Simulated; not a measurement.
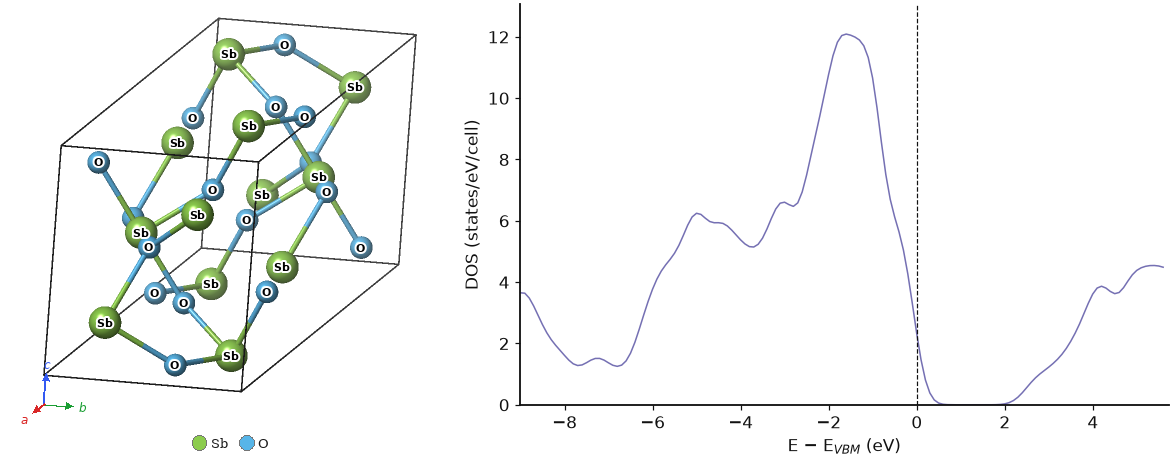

Density of states of SbO₂, space group C2/c, 12 atoms in the primitive cell, relaxed with r2SCAN (a = 6.53 Å, b = 6.53 Å, c = 5.41 Å, α = 103.18°, β = 103.18°, γ = 43.72°), beside the structure. Computed with an electronic-structure code: PBE, built-in PAW set, no spin polarisation, no spin-orbit coupling, 6×6×6 k mesh, 420 eV cutoff, Fermi-Dirac smearing of 0.02 eV. Energies are counted from the top of the valence band. The DOS curve is built from the levels of the k mesh with Gaussians 0.55 eV wide, which also blur the band edges; ripples of that width can come from the mesh.

There is a gap; over the k points computed it is 2.38 eV (indirect; the smallest direct gap on the k mesh is 2.49 eV). Within the window shown, the tallest peak of the filled states lies 1.6 eV under the valence-band top, at about 12 states per eV and cell.

Spin-orbit coupling is left out, which matters for Sb. LDA, GGA and most meta-GGA functionals understate gaps. The cell is at 7 GPa in this functional. The cell comes from a database of computed structures, and whether it is the stable form of this composition wasn't checked.

Cost: the PBE band structure behind this (12 atoms in its input) took 20 s of wall time on one NVIDIA H100 GPU, with 2 threads of AMD EPYC 7R13 (Zen 3). The host was shared with other jobs. The program was a development build.
